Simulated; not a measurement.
# Single-point calculation, with input and output: WN$_{2}$

System: WN$_{2}$ (3 atoms in the cell).
Method: DFT PBE, scalar-relativistic, plane waves, PAW, PAW set soft_1, no spin polarisation.

The structure derives from a Materials Project entry. Figures and captions count atoms from 1; the log counts them from 0 in places.

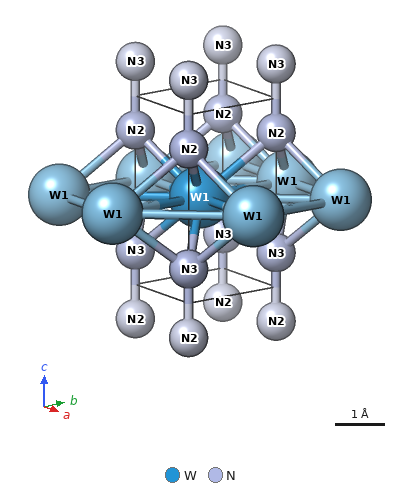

The input geometry (ball-and-stick view of the cell of the calculation, seen slightly off an axis; neighbours outside the cell are drawn fainter; atoms are numbered from 1 in the order of the input).

**The input**
```yaml
crystal:
  lattice:
    - [2.8572329308, 0.0, 0.0]
    - [-1.4286164654, 2.5334660619, 0.0]
    - [0.0, 0.0, 3.9123517997]
  atoms:
    - { symbol: W, position: [0.6666666667, 0.3333333333, 0.5] }
    - { symbol: "N", position: [1.0, 0.0, 0.8182446008] }
    - { symbol: "N", position: [1.0, 0.0, 0.1817553992] }
basis:
  ecutwfc: 520.0
kpoints:
  mp_grid: { grid: [12, 12, 8] }
hamiltonian:
  xc: pbe
  pseudopotentials: { kind: paw, paw: { folder: soft_1 } }
scf:
  occupations: { method: gaussian, width: 0.05 }
output:
  forces: true
  stress: true
  eigenvalues: true
  write_density: true
  write_potential: true
  elf: true
  volumetric_format: npy
```

Machine: 1 thread of Arm Neoverse N1, 98 GiB of memory available, shared host.

Command:
```bash
dft run input.yaml --threads 1 --pin off --max-ram 2048MiB --backend cpu --events-out ev --progress --plain --runs-dir out
```

**Log**
```
Engine: dft, aarch64-unknown-linux-gnu
Pseudopotentials: kind: paw
Pseudopotential: W, paw, valence charge 14, recommended cutoff 420 eV (normal), [file]
Pseudopotential: N, paw, valence charge 5, recommended cutoff 420 eV (normal), [file]
Functional definition: PBE
  parameter kappa = 0.804
  parameter beta = 0.06672455060314922
  exchange = pbe_x(kappa = kappa, mu = beta*pi^2/3)
  correlation = pbe_c(beta = beta)
Crystal: 3 atoms, lattice volume = 28.320 Å³
Basis set: ecut = 520 eV, 759 PW (Γ), exchange–correlation on 48×48×60 points (8 copies of the dense FFT grid, shifted against one another)
Bands: 16, of which v1, the nominal top of the filled ones, is band 12 counted from 1 (11 counted from 0)
Symmetry: 4 space group operations
Space group: Amm2 (ITA 38), of the structure as read, at distance tolerance 3.0e-5 Å
k-points: 215 of 1152 (time reversal used)
Non-local potential: W, projectors of the file, l = 0: 3, l = 1: 2, l = 2: 2, l = 3: 1
Non-local potential: N, projectors of the file, l = 0: 2, l = 1: 2, l = 2: 1
PAW form: soft (Blöchl's): semilocal exchange-correlation on the pseudo side does not see the compensation charge
PAW one-centre angular grid: W, 590 points (default); XC on 64 Gauss nodes
PAW one-centre angular grid: N, 110 points (default); XC on 64 Gauss nodes
Initial density: superposition of atomic densities (chi_scale 0.1, normalization cell, long waves kept (reshape's long-wave potential 0.00 eV rms))
Initial wavefunctions: pseudopotential atomic-orbital guess
Functional: x = pbe(κ = 0.804, μ = 0.2195149727645171), c = pbe(β = 0.06672455060314922)
SCF iter   1: F=—  HF=-11155.415711 eV  |F-HF|=—  |Δ(HF+E_count)|=         —  Δρ=1.07e-1  dr2=2.41e0  ethr=3.10e-3  ⟨swp⟩=6.0  Hψ=16218  notcnv=0
preconditioner: auto → none  [insulator: Δε(μ)=1.127 eV  Ē_g=12.244 eV  σ=0.050 eV  W_gap=1.00  n_scr=8 (ndim 8)  ℏωp=27.9 eV  f_vac=0.000  D(μ)=0.00/eV (n_scr^D=0)  ε∞_Penn≈6.2]
SCF iter   2: F=—  HF=-11154.715987 eV  |F-HF|=—  |Δ(HF+E_count)|=   7.00e-1  Δρ=3.79e-2  dr2=2.48e-1  ethr=3.10e-3  ⟨swp⟩=2.0  Hψ=7589  notcnv=0
SCF iter   3: F=—  HF=-11154.692858 eV  |F-HF|=—  |Δ(HF+E_count)|=   2.31e-2  Δρ=1.12e-2  dr2=1.78e-2  ethr=1.03e-3  ⟨swp⟩=2.3  Hψ=4727  notcnv=0
SCF iter   4: F=—  HF=-11154.693930 eV  |F-HF|=—  |Δ(HF+E_count)|=   1.07e-3  Δρ=1.38e-3  dr2=2.41e-4  ethr=7.40e-5  ⟨swp⟩=2.5  Hψ=5217  notcnv=0
SCF iter   5: F=—  HF=-11154.693987 eV  |F-HF|=—  |Δ(HF+E_count)|=   5.62e-5  Δρ=1.78e-4  dr2=3.10e-6  ethr=1.00e-6  ⟨swp⟩=2.6  Hψ=5713  notcnv=0
SCF iter   6: F=—  HF=-11154.693977 eV  |F-HF|=—  |Δ(HF+E_count)|=   9.34e-6  Δρ=3.89e-5  dr2=1.10e-7  ethr=1.29e-8  ⟨swp⟩=2.4  Hψ=5854  notcnv=0
SCF iter   7: F=-11154.693977 eV  HF=-11154.693977 eV  |F-HF|=1.06e-9  |Δ(HF+E_count)|=   7.29e-8  Δρ=3.71e-6  dr2=1.33e-9  ethr=4.17e-10  ⟨swp⟩=9.0  Hψ=23244  notcnv=0
SCF 1 converged in 7 iterations: F = -11154.693977 eV  dr2 = 1.33e-9
  greatest PAW one-centre occupation: 0.999 electrons in one spin orbital (limit 2), on the W atom at site 0 (counted from 0), in its partial waves of l = 0
```

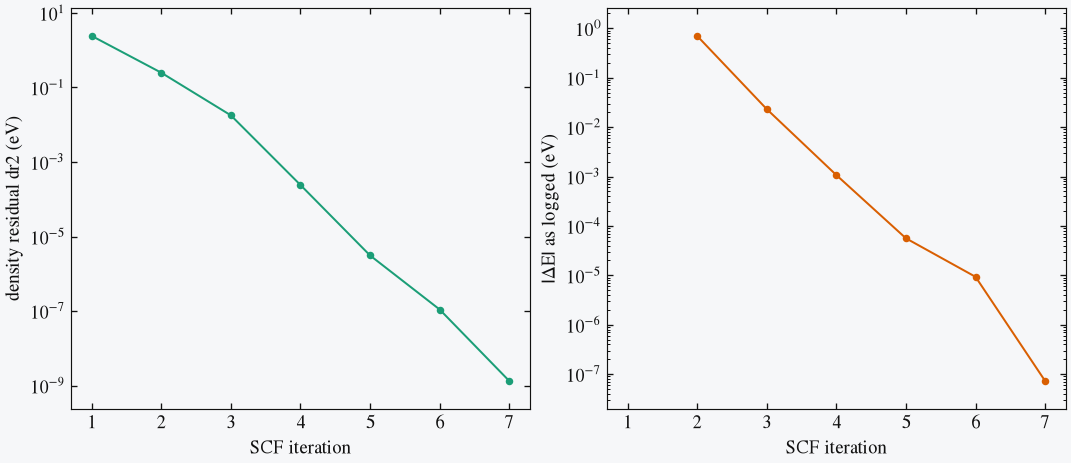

Convergence of the self-consistent field: density residual dr2 and size of the energy change against the SCF iteration. The residual falls at every step.

```
SCF converged after 7 iterations
Free energy (F): -11154.693977 eV
Harris-Foulkes:  -11154.693977 eV  (|F-HF|=1.06e-9)
Internal energy: -11154.693977 eV  (E = F + TS)
E sigma→0 (E₀):  -11154.693977 eV
Fermi energy:    18.407510 eV
--- Per-component energies (eV) ---
  E_band       = -83.237137
  E_kinetic    = 682.069264
  E_local      = -968.310606  (includes V_loc(G=0)·N_el)
  E_nonlocal   = 44.110126
  E_hartree    = 371.690455
  E_xc         = -386.592027
  E_vxc        = -382.133194  (∫ρ·V_xc dr)
  E_paw        = -8833.626101  (= ΣΔE_a)
  E_vpaw       = -202.353910  (= ΣTr[D̂ρ^β])
  E_aug_tail   = -0.000029  (compensation charges beyond the density's cutoff)
  E_ewald      = -2064.035059
  E_smearing   = -0.000000  (= −TS)
  E_closure    = -0.000000  (closes the sum)
  Σ components = -11154.693977   (vs F -11154.693977, Δ=0.00e0)
--- Forces (eV/Å), atoms counted from 1 ---
  atom   1  W      0.00000000     0.12537321     0.00000000
  atom   2  N     -0.00000000    -0.06269000     0.27737333
  atom   3  N     -0.00000000    -0.06269000    -0.27737333
  max |Σ_I F_I| component: 6.80e-6 eV/Å
--- Stress (GPa, compression-positive) ---
       15.497369       0.000000      -0.000000
        0.000000       4.930930       0.000000
       -0.000000       0.000000       4.299127
  P = ⅓ Tr σ = 8.2425 GPa (82.425 kbar)
--- Band table (eV; the first three rows and the last of 215) ---
  k-point 0: bands = ["-56.8407", "-21.0783", "-20.8430", "-20.7907", "-2.8760", "5.7943", "6.5817", "11.6772", "11.9425", "15.7298", "15.7915", "16.7003", "19.0933", "19.4135", "21.5326", "22.1241"]
  k-point 1: bands = ["-56.8406", "-21.0840", "-20.8428", "-20.7905", "-2.7559", "4.6073", "7.8782", "11.7654", "12.0248", "15.3697", "15.4728", "16.5604", "19.4317", "19.7146", "21.5865", "22.0827"]
  k-point 2: bands = ["-56.8405", "-21.0978", "-20.8422", "-20.7900", "-2.4283", "3.2820", "9.5405", "12.0262", "12.2660", "14.6185", "14.7892", "16.0454", "20.0156", "20.2493", "21.8407", "22.0852"]
  k-point 214: bands = ["-56.7716", "-21.5922", "-21.1979", "-20.9171", "-1.4455", "4.0455", "9.4079", "10.2959", "12.0113", "12.6002", "15.6235", "16.9920", "18.9397", "21.9548", "22.1764", "22.9806"]
```

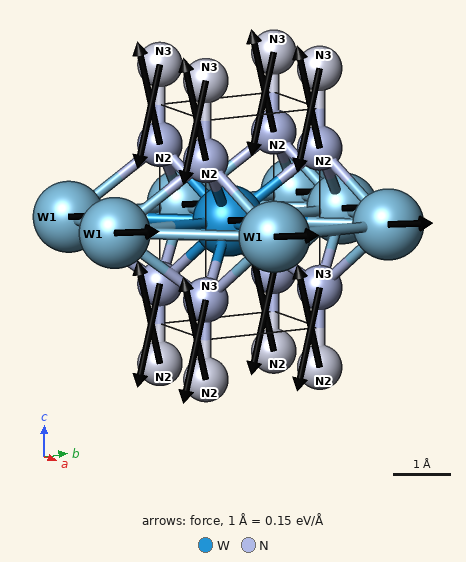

Forces on the atoms as black arrows (ball-and-stick view of the cell of the calculation, seen slightly off an axis; neighbours outside the cell are drawn fainter; atoms are numbered from 1 in the order of the input). The largest act on N2, N3 (0.28 eV/Å); W1 (0.13 eV/Å). The geometry is not a stationary point of this energy.

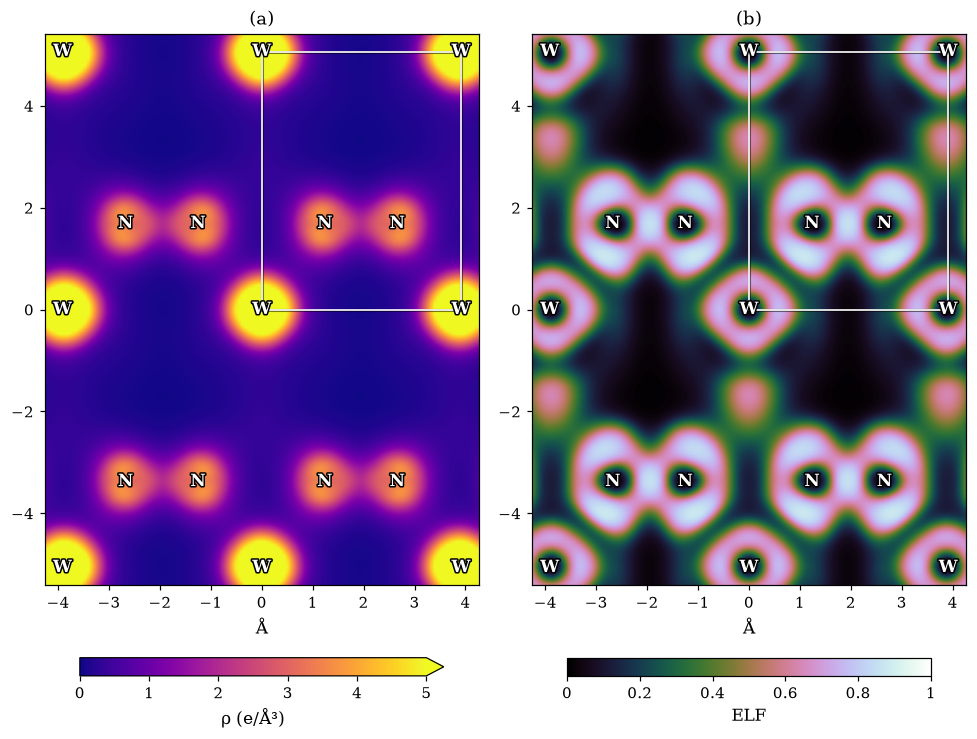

(a) valence charge density (pseudo); (b) electron localisation function on the (010) plane of the conventional cell. Atoms in the plane: W and N. N–N (1.42 Å): ρ at the midpoint is about 2 e/Å³; the ELF peaks at about 0.85 between the atoms (localised, shared-pair bonding). W–N (2.10 Å): ρ at the midpoint is about 0.78 e/Å³; the ELF is about 0.25 at the midpoint. Away from the nuclei the density in this plane falls to 0.04 e/Å³ at its lowest. The ELF has a maximum of about 0.65 in the space between the atoms. The strong features right at W lie inside the PAW spheres (semicore, d or f shells) and say nothing about bonding. The fields are those of the smooth PAW valence density.

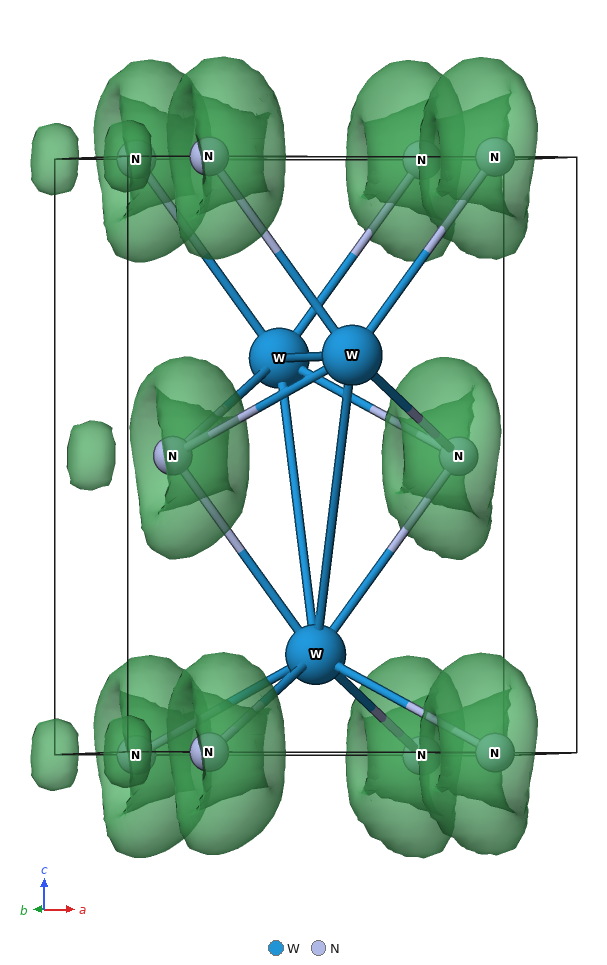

Isosurface of the electron localisation function at 0.75 (green), seen at an oblique angle. Only the valence region is drawn (cores and ρ < 0.01 e/Å³ removed). Sticks mark near contacts. The outline is the cell set on symmetry axes. Along the contacts the grid gives the following. N–N (1.42 Å): the ELF peaks at about 0.85 between the atoms, as expected for localised, shared-pair bonding. W–N (2.07 Å): the ELF is about 0.25 at the midpoint.

**Summary**

```csv
quantity,value
outcome,converged
space group (tolerance 0.01 Å),Amm2 (38)
electrons treated,24
free energy,−11154.6940 eV
Fermi energy,18.408 eV
gap on the k-point mesh,1.06 eV
pressure,8.24 GPa
largest force (length of the vector),0.284 eV/Å
wall time,29 s
peak memory,0.4 GiB
```

**Remarks**

Spin–orbit coupling is left out, which matters for W.
